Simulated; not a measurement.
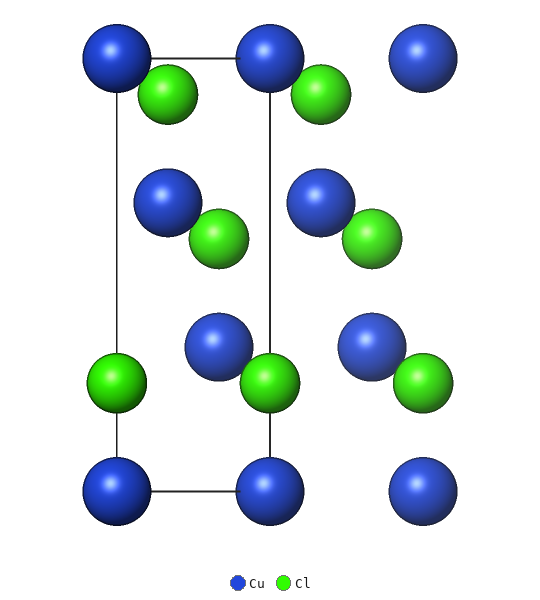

The picture looks along a close-packed row of the hexagonal mesh; [111] points upwards. Every atom sits on one of the three columns of the mesh; call them A, B, C in the order in which they first turn up. The box is the hexagonal cell of the face-centred cubic lattice. The sequence starts with the first layer at or above the cell's origin.

CuCl (space group F-43m, No. 216). Coordinates: the input geometry of an electronic-structure calculation (not necessarily at equilibrium).

Question: List the layers of one repeat.

Answer: Cu(A) – Cl(A) – Cu(B) – Cl(B) – Cu(C) – Cl(C) (six layers in 9.36 Å).

Question: How are the Cl layers alone stacked?

Answer: Cl layers alone: ABC, the cubic close-packed type.

Question: Which positions between or in the Cl layers do the other atoms fill?

Answer: Cu: three tetrahedral sites (per hexagonal cell).

Question: What short polytype symbol fits?

Answer: Polytype symbol 3C, the symbol of a tetrahedral polytype (number of double layers in the repeat and lattice).

Heights of the layers:

```
layer  atoms (column)  height (Å)  to next (Å)
    1           Cu(A)        0.00         2.34
    2           Cl(A)        2.34         0.78
    3           Cu(B)        3.12         2.34
    4           Cl(B)        5.46         0.78
    5           Cu(C)        6.24         2.34
    6           Cl(C)        8.58         0.78
```

The run behind this (4 atoms in its input) needed 20 s of wall time on 2 threads (processor not recorded). The program was a development build.
